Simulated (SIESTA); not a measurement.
# AlNi₃: 7 runs along one coordinate

System: AlNi₃ (4 atoms in the cell).
Method: Kohn-Sham DFT of a periodic cell, LDA, PseudoDojo 0.4 standard, converted to PSML, spin-polarised (SIESTA 5.4.2).

The 7 runs differ only in the geometry, by an even scaling of the cell at fixed fractional positions. The structure derives from a Materials Project entry.

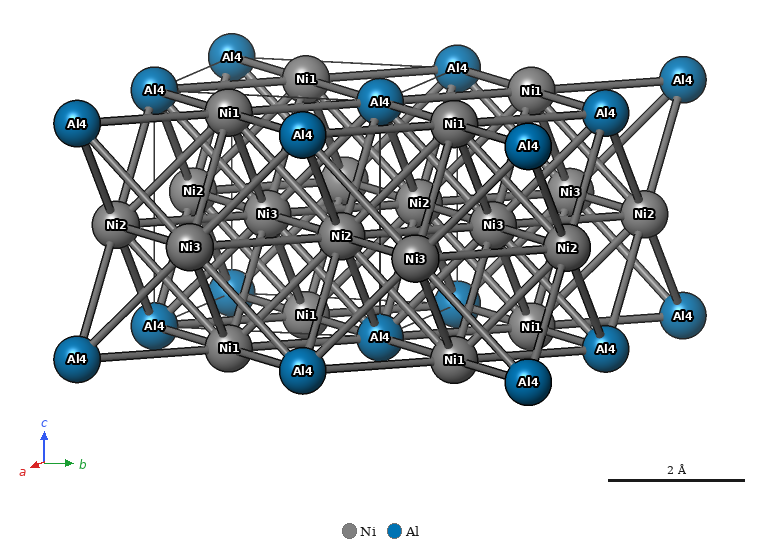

Figure 1. The structure of run 4 (ball-and-stick view of the cell of the calculation, repeated 2 × 2 × 1, seen slightly off an axis; atoms are numbered from 1 in the order of the input). An atom can appear more than once, as a periodic image.

## Input of run 4
```
SystemName                      AlNi3
SystemLabel                     AlNi3
NumberOfSpecies                 2
NumberOfAtoms                   4
%block ChemicalSpeciesLabel
  1  28 Ni
  2  13 Al
%endblock ChemicalSpeciesLabel

LatticeConstant                 1.0 Ang
%block LatticeVectors
     3.5230547267     0.0000000000     0.0000000000
     0.0000000000     3.5230547267     0.0000000000
     0.0000000000     0.0000000000     3.5230547267
%endblock LatticeVectors
AtomicCoordinatesFormat         Fractional
%block AtomicCoordinatesAndAtomicSpecies
     0.5000000000     0.5000000000     0.0000000000  1  Ni
     0.5000000000     0.0000000000     0.5000000000  1  Ni
     0.0000000000     0.5000000000     0.5000000000  1  Ni
     0.0000000000     0.0000000000     0.0000000000  2  Al
%endblock AtomicCoordinatesAndAtomicSpecies

%block kgrid.MonkhorstPack
    6   0   0  0.0
    0   6   0  0.0
    0   0   6  0.0
%endblock kgrid.MonkhorstPack
XC.Functional                   LDA
XC.Authors                      PW92
PAO.BasisSize                   DZP
PAO.EnergyShift                 0.003 Ry
Mesh.Cutoff                     800 Ry
Spin                            polarized
%block DM.InitSpin
    1   1.000
    2   1.000
    3   1.000
    4   0.000
%endblock DM.InitSpin
OccupationFunction              FD
ElectronicTemperature           0.05 eV
MaxSCFIterations                200
SCF.MustConverge                false
SCF.Mixer.Method                Pulay
SCF.Mixer.Weight                0.1
SCF.Mixer.History               10
SCF.DM.Tolerance                5.0e-05
SCF.H.Tolerance                 1.0e-03 eV
WriteForces                     true
Charge.Mulliken                 end
%block PAO.Basis
  Ni 5
  n=3 0 2
    2.442 0.000
  n=4 0 2
    7.025 0.000
  n=3 1 2
    2.721 0.000
  n=4 1 1
    7.025
  n=3 2 2
    4.458 0.000
%endblock PAO.Basis
```

Command:
```bash
siesta AlNi3.fdf > AlNi3.out 2>&1
```

Run 2 differs from it as follows:
```diff
-     3.5230547267     0.0000000000     0.0000000000
-     0.0000000000     3.5230547267     0.0000000000
-     0.0000000000     0.0000000000     3.5230547267
+     3.4754400422     0.0000000000     0.0000000000
+     0.0000000000     3.4754400422     0.0000000000
+     0.0000000000     0.0000000000     3.4754400422
```

## Results, with one run withheld

```csv
run,volume per atom (Å³),"free energy per atom, from the lowest run given (meV)",pressure (GPa)
1,10.276,0.00,4.62
2,10.495,?,?
3,10.713,0.26,−4.63
4,10.932,9.43,−8.59
5,11.151,23.38,−11.95
6,11.369,41.80,−14.99
7,11.588,64.11,−17.63
```

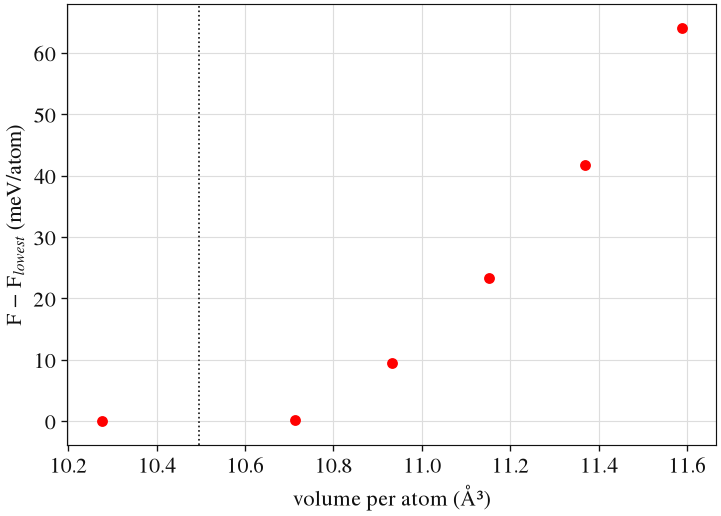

Figure 2. Free energy per atom of the runs given; the dotted line marks run 2.

Estimate the energy of run 2 from the others.

A cubic polynomial in V^(−2/3) (the Birch–Murnaghan form), fitted to the 6 runs given, misses them by at most 0.07 meV per atom. With x = V^(−2/3) − 0.20230 Å⁻², it reads F = 12.636 − 4828.9 x + 3.6418e+05 x² + 1.0459e+06 x³ (meV per atom). At run 2 it gives −3.07 meV per atom, and the run itself gives −2.95. The slope of the fit gives a pressure −dF/dV of −0.22 GPa there, and the run prints −0.16 GPa. The two needn't agree exactly: the fit is approximate, and the printed stress carries an error of its own. The fit has its minimum at 10.485 Å³ per atom, where V d²F/dV² gives 228 GPa: the bulk modulus at this level, since symmetry fixes the shape and the positions.

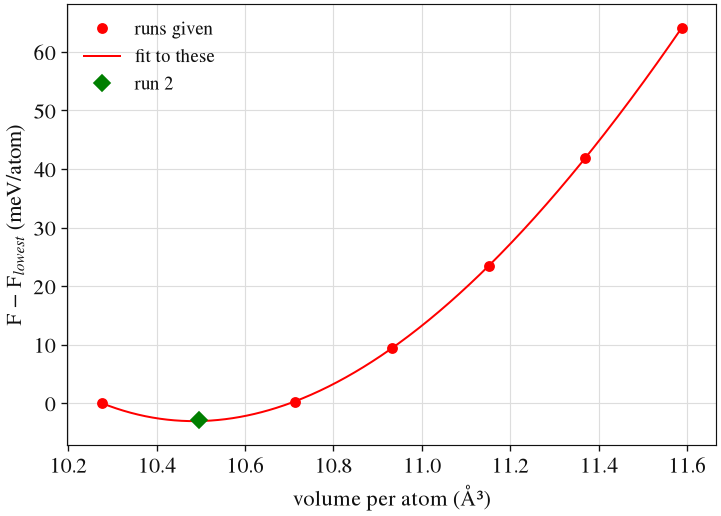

Figure 3. The fit and the withheld run.

## Some lines of the output (run 2)
```
[...]
outcell: Cell volume (Ang**3)        :     41.9787
stepf: Fermi-Dirac step function
siesta: Etot    =    -13743.681598
siesta: FreeEng =    -13743.703001
        iscf     Eharris(eV)        E_KS(eV)     FreeEng(eV)     dDmax    Ef(eV) dHmax(eV)
siesta: E_KS(eV) =           -13752.2215
siesta: E_KS - E_eggbox =    -13752.2215
siesta: Etot    =    -13752.221474
siesta: FreeEng =    -13752.259667
siesta:         Fermi =      -6.472734
siesta: Cell volume =         41.978740 Ang**3
    Orbital volume contribution        =           4.025196 eV
```

Notes: Points of doubt noted for this run: mulliken charges mean little with such far-reaching orbitals. With a small basis of atomic orbitals these values can differ much from converged plane-wave results.

Cost: 7 timed runs behind this (LDA single point; inputs of 4 atoms) needed 3.8 to 8 min of wall time each (median 6.7 min), on one thread of Intel Xeon 6975P-C (Granite Rapids) or Intel Xeon Platinum 8259CL (Skylake/Cascade Lake). Launch command of the longest: `siesta < AlNi3.fdf > AlNi3.out 2>&1`. The hosts were shared with other jobs, which can slow a run.
